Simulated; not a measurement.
## MoSe$_{2}$: single-point calculation

- system: MoSe$_{2}$ (R3m, 3 atoms in the cell)
- method: DFT, PBE, dispersion d3bj, plane waves, PAW, no spin polarisation

The structure derives from an entry of the Crystallography Open Database. Figures and captions count atoms from 1; the log counts them from 0 in places.

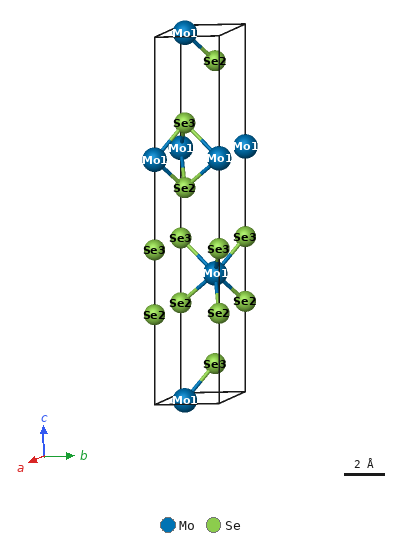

Fig. 1: The input geometry (ball-and-stick view of the cell 3 times as large as that of the calculation, set on its symmetry axes, seen slightly off an axis; atoms are numbered from 1 in the order of the input). Near neighbours in the crystal (not all of them lie inside the picture): Mo has 6 Se at 2.53 Å; Se has 3 Mo at 2.53 Å.

### Results in brief

```csv
quantity,value
outcome,converged
space group (tolerance 0.01 Å),R3m (160)
electrons treated,46
free energy,−15897.5851 eV
Fermi energy,13.358 eV
gap on the k-point mesh,0.79 eV
pressure,−0.03 GPa
largest force (length of the vector),0.017 eV/Å
hardware,"2 threads of Arm Neoverse V2, 24 GiB of memory available, shared host"
wall time,25 s (CPU time 48 s)
peak memory,0.43 GiB
```

### Notes

Settings chosen away from the usual ones: scf.mixing.algorithm set to msr1; scf.mixing.beta set to 0.3; scf.mixing.ndim set to 2; scf.eigensolver.kind set to davidson; basis.precision set to f64.

### The input
```yaml
crystal:
  lattice:
    - [1.6412337747, 0.9475667616, 6.3261049416]
    - [-1.6412337747, 0.9475667616, 6.3261049416]
    - [0.0, -1.8951335233, 6.3261049416]
  atoms:
    - { symbol: Mo, position: [0.3331587933, 0.3331587933, 0.3331587933] }
    - { symbol: Se, position: [0.7546099823, 0.7546099823, 0.7546099823] }
    - { symbol: Se, position: [0.5784645577, 0.5784645577, 0.5784645577] }
basis:
  ecutwfc: 420
  precision: f64
kpoints:
  mp_grid: { grid: [12, 12, 12] }
hamiltonian:
  xc: pbe
  dispersion: d3bj
scf:
  occupations: { method: gaussian, width: 0.02 }
  mixing: { algorithm: msr1, beta: 0.3, ndim: 2 }
  eigensolver: { kind: davidson }
output:
  forces: true
  eigenvalues: true
  stress: true
```

Run as:
```bash
dft run input.yaml --threads 2 --pin off --max-ram 5120MiB --backend cpu --events-out ev --progress --plain --runs-dir out
```

### Output
```
basis.fft_grid_basis auto: the FFT boxes are laid along the combinations [[1, 0, -1], [0, 1, -1], [0, 0, 1]] of the cell's own vectors, 3.282, 3.282 and 6.604 Å long. The dense box has 24×24×45 points. Along the cell's own vectors, as sized, it would have 45×45×45, 3.52 times as many. Of the 6 symmetry operations that the crystal satisfies within crystal.symmetry.tolerance (time reversal apart; of a slab, those that keep its plane) the dense box along the cell's own vectors carries 6, and the one as laid loses 4 of those. basis.fft_grid_basis: typed keeps the cell's own vectors: state it where this run's energies or levels are differenced outside the engine with another run's, or held beside a run that keeps those vectors.
Engine: dft, aarch64-unknown-linux-gnu
Pseudopotentials: kind: paw
Pseudopotential: Mo, paw, valence charge 14, recommended cutoff 420 eV (normal), Mo.paw
Pseudopotential: Se, paw, valence charge 16, recommended cutoff 420 eV (normal), Se.paw
Functional definition: PBE
  parameter kappa = 0.804
  parameter beta = 0.06672455060314922
  exchange = pbe_x(kappa = kappa, mu = beta*pi^2/3)
  correlation = pbe_c(beta = beta)
Crystal: 3 atoms, lattice volume = 59.029 Å³
Basis set: ecut = 420 eV, 1179 PW (Γ), FFT grids on a1−a3, a2−a3, a3, exchange–correlation on 48×48×90 points (8 copies of the dense FFT grid, shifted against one another)
Bands: 28, of which v1, the nominal top of the filled ones, is band 23 counted from 1 (22 counted from 0)
Symmetry: 6 space group operations
Space group: R3m (ITA 160), of the structure as read, at distance tolerance 3.9e-5 Å
k-points: 189 of 1728 (time reversal used)
Non-local potential: Mo, projectors of the file, l = 0: 3, l = 1: 2, l = 2: 2, l = 3: 1
Non-local potential: Se, projectors of the file, l = 0: 2, l = 1: 2, l = 2: 3, l = 3: 1
PAW form: soft (Blöchl's): semilocal exchange-correlation on the pseudo side does not see the compensation charge
PAW one-centre angular grid: Mo, 590 points (default); XC on 64 Gauss nodes
PAW one-centre angular grid: Se, 590 points (default); XC on 64 Gauss nodes
Initial density: superposition of atomic densities (neutral atoms: chi_scale 0, normalization atom), corrected by the library's trained network
Initial wavefunctions: pseudopotential atomic-orbital guess
Functional: x = pbe(κ = 0.804, μ = 0.2195149727645171), c = pbe(β = 0.06672455060314922)
SCF iter   1: F=—  HF=-15897.579583 eV  |F-HF|=—  |Δ(HF+E_count)|=         —  Δρ=5.14e-3  dr2=9.15e-3  ethr=1.77e-3  ⟨swp⟩=6.2  Hψ=20373  notcnv=0
preconditioner: auto → Resta (q_TF=auto, 2.617 Å⁻¹)  ε∞=6.6  [insulator: Δε(μ)=0.795 eV  Ē_g=8.642 eV  σ=0.020 eV  W_gap=1.00  n_scr=22 (ndim 2)  ℏωp=20.5 eV  f_vac=0.027  D(μ)=0.00/eV (n_scr^D=0)  ε∞_Penn≈6.6]
SCF iter   2: F=—  HF=-15897.581778 eV  |F-HF|=—  |Δ(HF+E_count)|=   2.20e-3  Δρ=3.64e-3  dr2=2.28e-3  ethr=1.99e-5  ⟨swp⟩=3.1  Hψ=11500  notcnv=0
SCF iter   3: F=—  HF=-15897.584329 eV  |F-HF|=—  |Δ(HF+E_count)|=   2.55e-3  Δρ=1.68e-3  dr2=5.34e-4  ethr=4.95e-6  ⟨swp⟩=3.0  Hψ=10650  notcnv=0
automatic band count: iteration 3 solves 27 bands in place of 28: the levels show a gap, and the empty bands left out lie too high to hold charge; the band table lists the bands solved (type scf.n_extra_bands for more)
iter 4 solved again at ethr=6.62e-8 eV; its pass at ethr=1.16e-6 eV (dr2=3.04e-5 eV) is discarded
SCF iter   4: F=—  HF=-15897.585069 eV  |F-HF|=—  |Δ(HF+E_count)|=   7.40e-4  Δρ=1.90e-4  dr2=3.47e-5  ethr=6.62e-8  ⟨swp⟩=4.0  Hψ=24562  notcnv=0
SCF iter   5: F=—  HF=-15897.585059 eV  |F-HF|=—  |Δ(HF+E_count)|=   9.92e-6  Δρ=1.42e-4  dr2=8.69e-6  ethr=6.62e-8  ⟨swp⟩=3.0  Hψ=12308  notcnv=0
SCF iter   6: F=—  HF=-15897.585063 eV  |F-HF|=—  |Δ(HF+E_count)|=   4.54e-6  Δρ=7.78e-5  dr2=2.64e-6  ethr=1.89e-8  ⟨swp⟩=3.0  Hψ=9793  notcnv=0
SCF iter   7: F=—  HF=-15897.585066 eV  |F-HF|=—  |Δ(HF+E_count)|=   2.63e-6  Δρ=4.01e-5  dr2=9.75e-7  ethr=5.74e-9  ⟨swp⟩=3.0  Hψ=10478  notcnv=0
SCF iter   8: F=—  HF=-15897.585067 eV  |F-HF|=—  |Δ(HF+E_count)|=   8.60e-7  Δρ=2.64e-5  dr2=9.59e-7  ethr=2.12e-9  ⟨swp⟩=3.0  Hψ=11014  notcnv=0
SCF iter   9: F=—  HF=-15897.585067 eV  |F-HF|=—  |Δ(HF+E_count)|=   6.98e-8  Δρ=1.60e-5  dr2=2.83e-7  ethr=2.09e-9  ⟨swp⟩=3.0  Hψ=10396  notcnv=0
SCF iter  10: F=-15897.585067 eV  HF=-15897.585067 eV  |F-HF|=3.70e-8  |Δ(HF+E_count)|=   4.96e-8  Δρ=5.59e-6  dr2=2.66e-8  ethr=6.16e-10  ⟨swp⟩=3.0  Hψ=9825  notcnv=0
SCF 1 converged in 10 iterations: F = -15897.585067 eV  dr2 = 2.66e-8
  Residual-converged pass: ⟨swp⟩=3.0  Hψ=12795  notcnv=0  max |occ|·‖R‖ = 6.7e-6 eV (tolerance 6.7e-6 eV)  dr2=2.67e-8  dr2_onsite=3.18e-10  max |Δocc| = 4.7e-177
  greatest PAW one-centre occupation: 1.000 electrons in one spin orbital (limit 2), on the Se atom at site 1 (counted from 0), in its partial waves of l = 2
```

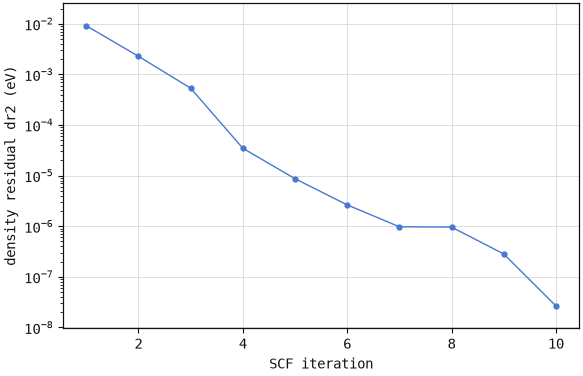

Fig. 2: Convergence of the self-consistent field: density residual dr2 against the SCF iteration. The residual falls at every step.

```
SCF converged after 10 iterations
Free energy (F): -15897.585067 eV
Harris-Foulkes:  -15897.585067 eV  (|F-HF|=3.70e-8)
Internal energy: -15897.585067 eV  (E = F + TS)
E sigma→0 (E₀):  -15897.585067 eV
Fermi energy:    13.358236 eV
--- Per-component energies (eV) ---
  E_band       = -793.763393
  E_kinetic    = 680.387334
  E_local      = -5690.081281  (includes V_loc(G=0)·N_el)
  E_nonlocal   = -1047.845587
  E_hartree    = 2698.797376
  E_xc         = -393.318097
  E_vxc        = -427.325561  (∫ρ·V_xc dr)
  E_paw        = -7024.150668  (= ΣΔE_a)
  E_vpaw       = 293.511598  (= ΣTr[D̂ρ^β])
  E_aug_tail   = -0.001144  (compensation charges beyond the density's cutoff)
  E_ewald      = -5119.930392
  E_disp       = -1.442606  (pairwise vdW)
  E_smearing   = -0.000000  (= −TS)
  E_closure    = -0.000000  (closes the sum)
  Σ components = -15897.585067   (vs F -15897.585067, Δ=0.00e0)
--- Forces (eV/Å), atoms counted from 1 ---
  atom   1  Mo    -0.00000000     0.00000000    -0.00834434
  atom   2  Se     0.00000000     0.00000000    -0.00849737
  atom   3  Se     0.00000000    -0.00000000     0.01684369
  max |Σ_I F_I| component: 1.98e-6 eV/Å
--- Stress (GPa, compression-positive) ---
       -0.016972       0.000000       0.000000
        0.000000      -0.016972       0.000000
       -0.000000       0.000000      -0.053765
  P = ⅓ Tr σ = -0.0292 GPa (-0.292 kbar)
--- Band table (eV; the first three rows and the last of 189) ---
  k-point 0: bands = ["-48.2912", "-34.9062", "-34.9062", "-34.9040", "-34.9040", "-34.8727", "-34.8727", "-34.8680", "-34.8680", "-34.8594", "-34.8533", "-22.4593", "-22.2581", "-22.2581", "-2.0385", "-0.5511", "6.2896", "10.3970", "10.3970", "11.3560", "11.3560", "11.7207", "12.2970", "15.3015", "15.3015", "15.7432", "15.7432"]
  k-point 1: bands = ["-48.2895", "-34.9062", "-34.9059", "-34.9040", "-34.9037", "-34.8728", "-34.8727", "-34.8681", "-34.8680", "-34.8592", "-34.8531", "-22.4552", "-22.2767", "-22.2623", "-1.9381", "-0.5072", "6.4168", "10.1471", "10.4968", "10.9618", "11.1908", "11.7329", "12.4155", "15.1245", "15.2633", "15.4216", "15.6215"]
  k-point 2: bands = ["-48.2850", "-34.9062", "-34.9051", "-34.9040", "-34.9029", "-34.8730", "-34.8728", "-34.8683", "-34.8681", "-34.8588", "-34.8527", "-22.4441", "-22.3270", "-22.2738", "-1.6495", "-0.3813", "6.7620", "9.5221", "10.2149", "10.7676", "10.8099", "11.7272", "12.1712", "14.4492", "15.2188", "15.2646", "15.7402"]
  k-point 188: bands = ["-48.2912", "-34.9062", "-34.9062", "-34.9040", "-34.9040", "-34.8728", "-34.8728", "-34.8679", "-34.8679", "-34.8593", "-34.8534", "-22.4593", "-22.2581", "-22.2581", "-1.6427", "-1.1335", "7.6499", "9.3371", "10.3699", "10.3699", "11.4023", "11.4023", "12.9627", "15.4676", "15.4676", "15.5304", "15.5304"]
```

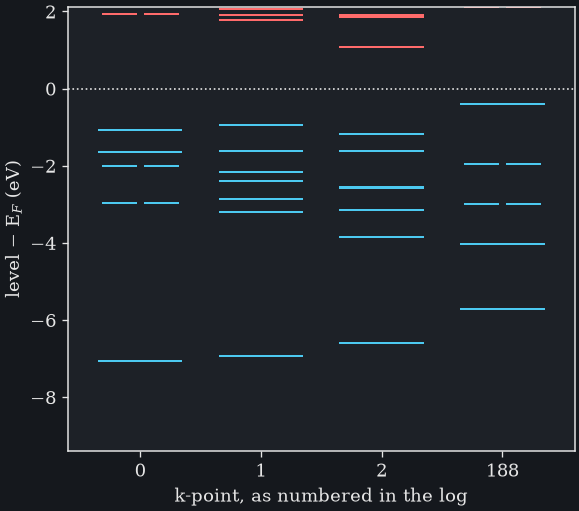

Fig. 3: Kohn–Sham levels near the Fermi level (dotted) at the few k-points that the log prints; levels within 0.02 eV of each other stand side by side. Among these points the highest filled and lowest empty levels are 1.49 eV apart; the gap on the full mesh, 0.79 eV, has an edge at a point that isn't printed.
